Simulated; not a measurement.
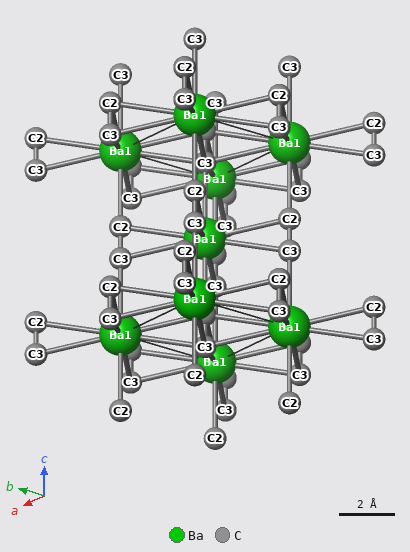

Reference structure: a symmetric starting cell of BaC₂. The picture is a ball-and-stick view of the conventional cell (2 times the calculation's cell), seen from a free direction. Lengths and directions refer to the drawn axes.

Computed with DFT LDA, scalar-relativistic, plane waves, PAW. Set-up: plane-wave cutoff 420 eV; k-point mesh 10 × 10 × 10; occupations gaussian; smearing width 0.02 eV; no spin polarisation.

The variant: The cell is strained by −6.1 % along c and −0.1 % across it (volume −6.4 %) and the C atoms are displaced by 0.03 Å relative to the cell: C3 0.03 Å along +c. No relaxation follows. The starting cell wasn't computed here and needn't be at equilibrium, so pressure and forces aren't due to the change alone.

The input:
```yaml
crystal:
  lattice:
    - [-2.2006123523, 2.2006123523, 3.4116258892]
    - [2.2006123523, -2.2006123523, 3.4116258892]
    - [2.2006123523, 2.2006123523, -3.4116258892]
  atoms:
    - { symbol: Ba, position: [0.0, 0.0, 0.0] }
    - { symbol: C, position: [0.5819533272, 0.5819533272, 0.0] }
    - { symbol: C, position: [0.4180466728, 0.4180466728, 0.0] }
basis:
  ecutwfc: 420
kpoints:
  mp_grid: { grid: [10, 10, 10] }
hamiltonian:
  xc: lda
scf:
  occupations: { method: gaussian, width: 0.02 }
output:
  forces: true
  stress: true
  eigenvalues: true
  write_density: true
  write_potential: true
  elf: true
  volumetric_format: npy
```

Command:
```bash
dft run input.yaml --threads 1 --pin off --max-ram 1331MiB --backend cpu --events-out ev --progress --plain --runs-dir out
```

Q: What does the calculation give for the changed structure?

A: Near-neighbour distances before and after: Ba–C 3.002 → 2.852 Å, C–C 1.265 → 1.118 Å, Ba–C 3.180 → 3.162 Å. The space group stays I4/mmm (No. 139). The pressure is 13.1 GPa (not all of it need come from the change, since the unchanged cell can be under pressure at this level too). The principal stresses (compression positive) are 46.4 GPa along c and −3.5 GPa across it. The largest forces, 16 eV/Å, act on C2 and C3; on C2 it points along +c. The forces point straight back along the displacements (cosine −1.00).

The changed structure in the same view:

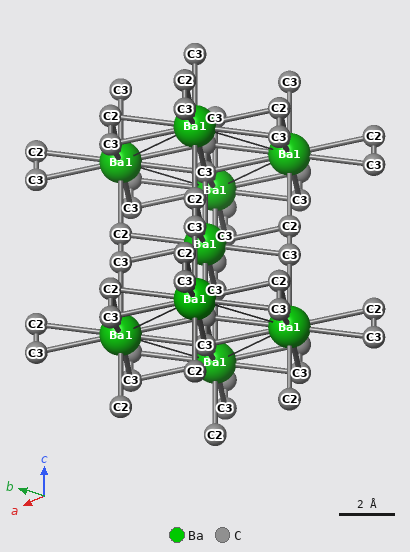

Time and hardware: the LDA single point behind this (3 atoms in its input) took 15 s on one thread (processor not recorded). The program was a development build.
